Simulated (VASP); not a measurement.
**Run report: ScAlN2, dielectric calculation (part 1 of 2)**

- system: ScAlN2 (I4₁/amd, 8 atoms in the cell)
- method: Kohn-Sham DFT of a periodic cell, PBE, VASP PAW PBE potentials, recommended, no spin polarisation (VASP 6.6.1)

The structure derives from a Materials Project entry. It belongs to a series of runs on one base structure; here: grid = ENCUT=500 k=3x3x3 EDIFF=1e-08 PREC=Accurate LREAL=False SIGMA=0.01.

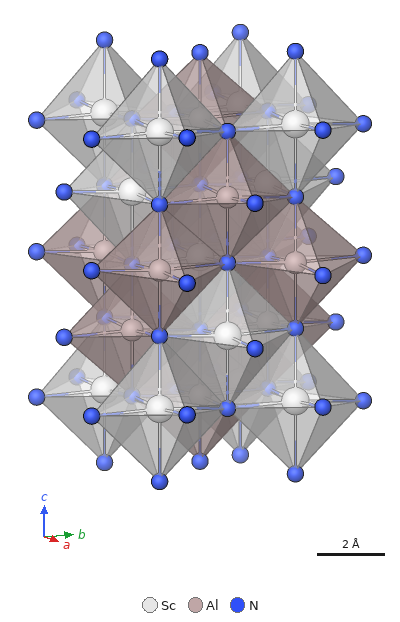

Fig. 1: The input geometry (polyhedral view of the cell 2 times as large as that of the calculation, set on its symmetry axes, seen slightly off an axis; polyhedra are completed across the faces of the cell).

## INCAR
```
PREC = Accurate
ENCUT = 500
EDIFF = 1E-8
ISMEAR = 0
SIGMA = 0.01
LREAL = False
LASPH = True
NELM = 100
ALGO = Normal
ISIF = 2
LWAVE = False
LCHARG = False
GGA = PE
LEPSILON = True
```

## KPOINTS
```
Automatic mesh
0
Gamma
  3 3 3
```

## POSCAR
```
ScAlN2
1.0
   -2.1994840000      2.1994840000      4.1986215000
    2.1994840000     -2.1994840000      4.1986215000
    2.1994840000      2.1994840000     -4.1986215000
Sc Al N
2 2 4
Direct
    0.0000000000      0.0000000000      0.0000000000
    0.7500000000      0.2500000000      0.5000000000
    0.5000000000      0.5000000000      0.0000000000
    0.2500000000      0.7500000000      0.5000000000
    0.7375140000      0.7375140000      0.0000000000
    0.0124860000      0.5124860000      0.5000000000
    0.2624860000      0.2624860000      0.0000000000
    0.4875140000      0.9875140000      0.5000000000
```

Machine: 1 thread of AMD EPYC (Zen 5), 176 GiB of memory available, shared host.

Launch command:
```bash
cat potpaw_PBE.64/Sc_sv/POTCAR potpaw_PBE.64/Al/POTCAR potpaw_PBE.64/N/POTCAR > POTCAR
mpirun -np 1 vasp_std > vasp.out
```

## OSZICAR
```
N       E                     dE             d eps       ncg     rms          rms(c)
DAV:   1     0.632221746844E+03    0.63222E+03   -0.21309E+04   348   0.169E+03
DAV:   2     0.491868317584E+02   -0.58303E+03   -0.57056E+03   372   0.581E+02
DAV:   3    -0.703232770366E+02   -0.11951E+03   -0.11497E+03   582   0.209E+02
DAV:   4    -0.775685644154E+02   -0.72453E+01   -0.72184E+01   552   0.577E+01
DAV:   5    -0.776941343411E+02   -0.12557E+00   -0.12515E+00   552   0.981E+00    0.240E+01
DAV:   6    -0.647723944383E+02    0.12922E+02   -0.70605E+01   512   0.597E+01    0.971E+00
DAV:   7    -0.648870236835E+02   -0.11463E+00   -0.34272E+00   518   0.134E+01    0.634E+00
DAV:   8    -0.648160199298E+02    0.71004E-01   -0.66675E-01   488   0.529E+00    0.118E+00
DAV:   9    -0.647921377875E+02    0.23882E-01   -0.80702E-02   528   0.166E+00    0.574E-01
DAV:  10    -0.647896359988E+02    0.25018E-02   -0.19993E-02   520   0.112E+00    0.145E-01
[... 135 further cycles ...]
RMM:  12    -0.187114881912E+01   -0.14027E-04   -0.15201E-05   678   0.202E-02    0.585E-03
RMM:  13    -0.187114854279E+01    0.27632E-06    0.13749E-06   611   0.102E-02    0.505E-03
RMM:  14    -0.187121346650E+01   -0.64924E-04   -0.11641E-05   669   0.120E-02    0.909E-04
RMM:  15    -0.187122077620E+01   -0.73097E-05   -0.13686E-05   700   0.951E-03    0.721E-04
RMM:  16    -0.187122129837E+01   -0.52217E-06   -0.44314E-06   645   0.874E-03    0.239E-04
RMM:  17    -0.187121854475E+01    0.27536E-05    0.27663E-06   689   0.826E-03    0.661E-05
RMM:  18    -0.187121865596E+01   -0.11121E-06    0.15655E-06   713   0.858E-03    0.109E-04
RMM:  19    -0.187121916687E+01   -0.51091E-06   -0.12688E-06   709   0.864E-03    0.273E-05
RMM:  20    -0.187121930941E+01   -0.14254E-06    0.34735E-06   699   0.865E-03    0.489E-05
RMM:  21    -0.187121951541E+01   -0.20599E-06    0.29680E-06   696   0.868E-03    0.577E-06
```

## Parts of OUTCAR
```
PREC = Accurate
   ENCUT = 500
   EDIFF = 1E-8
   ISMEAR = 0
   LREAL = False
   LASPH = True
   NELM = 100
   ISIF = 2
   GGA = PE
   LEPSILON = True

 Found      6 irreducible k-points:

 Following reciprocal coordinates:
            Coordinates               Weight
  0.000000  0.000000  0.000000      1.000000
  0.333333  0.000000  0.000000      8.000000
  0.333333  0.333333  0.000000      8.000000
 -0.333333  0.333333  0.000000      4.000000
 -0.333333  0.333333  0.333333      4.000000
 -0.333333 -0.333333  0.333333      2.000000
   k-points           NKPTS =      6   k-points in BZ     NKDIM =      6   number of bands    NBANDS=     29
   number of dos      NEDOS =    301   number of ions     NIONS =      8
   total plane-waves  NPLWV =  64000
   dimension x,y,z NGX =    40 NGY =   40 NGZ =   40
   dimension x,y,z NGXF=    80 NGYF=   80 NGZF=   80
   ions per type =               2   2   4
   NGX,Y,Z   is equivalent  to a cutoff of  12.73, 12.73, 12.73 a.u.
   NGXF,Y,Z  is equivalent  to a cutoff of  25.45, 25.45, 25.45 a.u.
 SYSTEM =  unknown system
   PREC   = accura    normal or accurate (medium, high low for compatibility)
   ISTART =      0    job   : 0-new  1-cont  2-samecut
   ICHARG =      2    charge: 1-file 2-atom 10-const
   ISPIN  =      1    spin polarized calculation?
   LNONCOLLINEAR =      F non collinear calculations
   LSORBIT =      F    spin-orbit coupling
   LASPH  =      T    aspherical Exc in radial PAW
   ENCUT  =  500.0 eV  36.75 Ry    6.06 a.u.   9.53  9.53  9.53*2*pi/ulx,y,z
   NELM   =    100;   NELMIN=  2; NELMDL= -5     # of ELM steps
   EDIFF  = 0.1E-07   stopping-criterion for ELM
   LREAL  =      F    real-space projection
   EDIFFG = 0.1E-06   stopping-criterion for IOM
   NSW    =      0    number of steps for IOM
   IBRION =     -1    ionic relax: 0-MD 1-quasi-New 2-CG
   NFREE  =      0    steps in history (QN), initial steepest desc. (CG)
   ISIF   =      2    stress and relaxation
   ISYM   =      2    0-nonsym 1-usesym 2-fastsym
   POTIM  = 0.5000    time-step for ionic-motion
   TEBEG  =    0.0;   TEEND  =   0.0 temperature during run
   PSTRESS=    0.0 pullay stress
   NELECT =      48.0000    total number of electrons
   NUPDOWN=      -1.0000    fix difference up-down
   EMIN   =  10.00;   EMAX   =-10.00  energy-range for DOS
   EFERMI =   0.00;   METHOD = LEGACY
   ISMEAR =     0;   SIGMA  =   0.01  broadening in eV -4-tet -1-fermi 0-gaus
   EFERMI_NEDOS =   21; number of points for ismear=-14 and -15
   IALGO  =     38    algorithm
   IMIX   =      4    mixing-type and parameters
     AMIX     =   0.40;   BMIX     =  1.00
     AMIX_MAG =   1.60;   BMIX_MAG =  1.00
  volume/ion in A,a.u.               =      10.16        68.54
  Fermi-wavevector in a.u.,A,eV,Ry     =   1.373681  2.595880 25.674176  1.886999
  Thomas-Fermi vector in A             =   2.499176
   LORBIT       =      0    0 simple, 1 ext, 2 COOP (PROOUT), +10 PAW based schemes
   GGA     = PE    functional components
   LHFCALC =     F    Hartree Fock is set to
   AEXX    =    0.0000 exact exchange contribution
   IVDW    =     0    specifies the selected vdW correction
   LEPSILON=     T    determine dielectric tensor
   LRPA    =     F    only Hartree local field effects (RPA)
 non-spin polarized calculation
 Gauss-broadening in eV      SIGMA  =   0.01
  energy-cutoff  :      500.00
  volume of cell :       81.25
 maximum number of plane-waves:      2076
 NGX is ok and might be reduce to    40
   NGX = 19   NGY = 19   NGZ = 19

--------------------------------------- Ionic step        1  -------------------------------------------

 number of electron      48.0000001 magnetization

 E-fermi :   7.3383     XC(G=0): -11.9274     alpha+bet :-16.7191

 val. band max:        7.2729886895   @ k =   0.0000   0.0000   0.0000
 cond. band min:       8.3034209105   @ k =   0.0000   0.0000   0.0000
 fundamental gap:      1.0304322211
 Fermi energy:         7.3382657914

 k-point     1 :       0.0000    0.0000    0.0000
  band No.  band energies     occupation
      1     -40.9466      2.00000
      2     -40.8406      2.00000
      3     -19.8446      2.00000
      4     -19.6957      2.00000
      5     -19.6957      2.00000
      6     -19.5386      2.00000
      7     -19.5386      2.00000
      8     -19.4788      2.00000
      9      -8.2732      2.00000
     10      -5.8464      2.00000
     11      -5.7221      2.00000
     12      -5.6222      2.00000
     13       2.5457      2.00000
     14       2.6776      2.00000
     15       2.6776      2.00000
     16       3.2218      2.00000
     17       3.2743      2.00000
     18       3.2743      2.00000
     19       4.0564      2.00000
     20       6.0682      2.00000
     21       6.0682      2.00000
     22       6.8229      2.00000
     23       7.2730      2.00000
     24       7.2730      2.00000
     25       8.3034      0.00000
     26      10.0891      0.00000
     27      10.0891      0.00000
     28      11.0388      0.00000
     29      11.1180      0.00000

 k-point     2 :       0.3333    0.0000    0.0000
  band No.  band energies     occupation
      1     -40.9282      2.00000
      2     -40.8581      2.00000
      3     -19.8547      2.00000
      4     -19.7781      2.00000
      5     -19.7156      2.00000
      6     -19.5329      2.00000
      7     -19.5153      2.00000
      8     -19.4602      2.00000
      9      -7.5032      2.00000
     10      -6.1482      2.00000
     11      -6.0267      2.00000
     12      -5.2815      2.00000
     13       1.7642      2.00000
     14       2.2854      2.00000
     15       2.3929      2.00000
     16       2.6043      2.00000
     17       3.8627      2.00000
     18       4.2849      2.00000
     19       4.6379      2.00000
     20       4.9815      2.00000
     21       5.5057      2.00000
     22       5.5367      2.00000
     23       6.4305      2.00000
     24       6.4866      2.00000
     25       9.6588      0.00000
     26      10.3390      0.00000
     27      10.5600      0.00000
     28      11.7084      0.00000
     29      11.9525      0.00000

 k-point     3 :       0.3333    0.3333    0.0000
  band No.  band energies     occupation
      1     -40.9059      2.00000
      2     -40.8794      2.00000
      3     -19.8581      2.00000
      4     -19.8566      2.00000
      5     -19.6915      2.00000
      6     -19.6088      2.00000
      7     -19.4519      2.00000
      8     -19.4489      2.00000
      9      -6.6197      2.00000
     10      -6.2149      2.00000
     11      -5.9460      2.00000
     12      -5.5893      2.00000
     13       0.6834      2.00000
     14       1.2905      2.00000
     15       2.8392      2.00000
     16       3.0750      2.00000
     17       3.9266      2.00000
     18       4.3095      2.00000
     19       4.5941      2.00000
     20       4.9224      2.00000
     21       5.2875      2.00000
     22       5.3396      2.00000
     23       5.9565      2.00000
     24       6.0075      2.00000
     25      10.1025      0.00000
     26      10.5464      0.00000
     27      11.1875      0.00000
     28      11.7294      0.00000
     29      12.2354      0.00000

 k-point     4 :      -0.3333    0.3333    0.0000
  band No.  band energies     occupation
      1     -40.9191      2.00000
      2     -40.8662      2.00000
      3     -19.8823      2.00000
      4     -19.8287      2.00000
      5     -19.6859      2.00000
      6     -19.6164      2.00000
      7     -19.4757      2.00000
      8     -19.4242      2.00000
      9      -7.1085      2.00000
     10      -5.7861      2.00000
     11      -5.6951      2.00000
     12      -5.6443      2.00000
     13       0.3353      2.00000
     14       1.0082      2.00000
     15       3.2316      2.00000
     16       3.6203      2.00000
     17       4.0092      2.00000
     18       4.2651      2.00000
     19       4.5182      2.00000
     20       4.9717      2.00000
     21       5.0241      2.00000
     22       5.3111      2.00000
     23       5.3264      2.00000
     24       6.2054      2.00000
     25      10.6831      0.00000
     26      10.8980      0.00000
     27      11.1381      0.00000
     28      11.6397      0.00000
     29      12.0681      0.00000
```

The VASP run behind this (8 atoms in its input) took 3.6 min (wall time) on one MPI rank of AMD EPYC 9R45 (Zen 5). The machine was shared with other jobs.
